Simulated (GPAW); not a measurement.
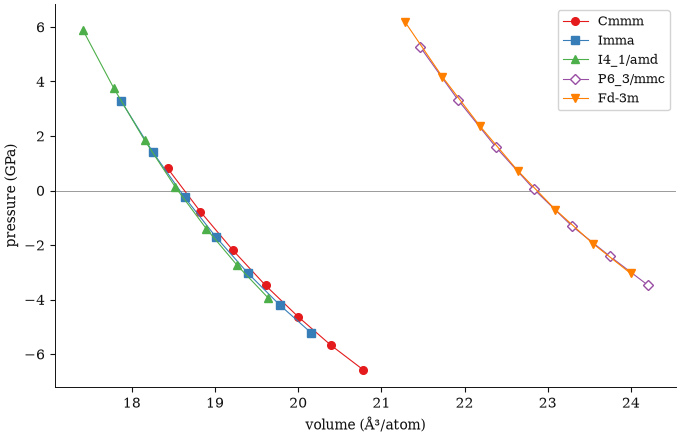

Plotted: pressure against volume, with one curve for each structure, for Ge.

Computed with GPAW 26.7.0: PAW DFT in plane waves, on a grid or in atomic orbitals, no spin polarisation; energies at scaled volumes of the given cell, shape and fractions fixed, counted from the fit's minimum, third-order Birch-Murnaghan fit. Level: r2SCAN.

```tsv
setting	value
occupations	Fermi–Dirac
smearing width	0.05 eV
potentials	GPAW PAW data sets (gpaw data 1.2.1)
wave cutoff	600 eV
```

Settings that differ: Cmmm: k mesh 11×11×10; Imma: k mesh 9×9×9; I4_1/amd: k mesh 9×9×9; P6_3/mmc: k mesh 6×6×4; Fd-3m: k mesh 8×8×8.

For Cmmm: what does the pressure do across the range?

Answer. It falls from 0.81 GPa at volume 18.43 Å³/atom to −6.58 GPa at 20.78 Å³/atom, and changes sign near 18.63 Å³/atom.

For Imma: how does the pressure vary with volume?

Answer. It falls from 3.27 GPa at volume 17.87 Å³/atom to −5.22 GPa at 20.16 Å³/atom, and changes sign near 18.58 Å³/atom.

For I4_1/amd: how does the pressure vary with volume?

Answer. It falls from 5.88 GPa at volume 17.41 Å³/atom to −3.93 GPa at 19.64 Å³/atom, and changes sign near 18.55 Å³/atom.

For P6_3/mmc: what does the pressure do across the range?

Answer. It falls from 5.28 GPa at volume 21.46 Å³/atom to −3.47 GPa at 24.20 Å³/atom, and changes sign near 22.85 Å³/atom.

For Fd-3m: what does the pressure do across the range?

Answer. It falls from 6.20 GPa at volume 21.28 Å³/atom to −3.04 GPa at 24.00 Å³/atom, and changes sign near 22.87 Å³/atom.

Keep in mind: the fit and the printed pressures may not fully agree, or the minimum may lie near the end of the range; the atomic fractions, and in a volume scan the shape, are frozen while scaling, which makes layered, chain and framework solids too stiff.

Run times: 5 timed runs behind this (r2SCAN equation of state) took 3.5 to 12 min of wall time each (median 9.4 min), on 1 to 4 threads or MPI ranks of Arm Neoverse V1 or Arm Neoverse V2. The hosts were shared with other jobs.
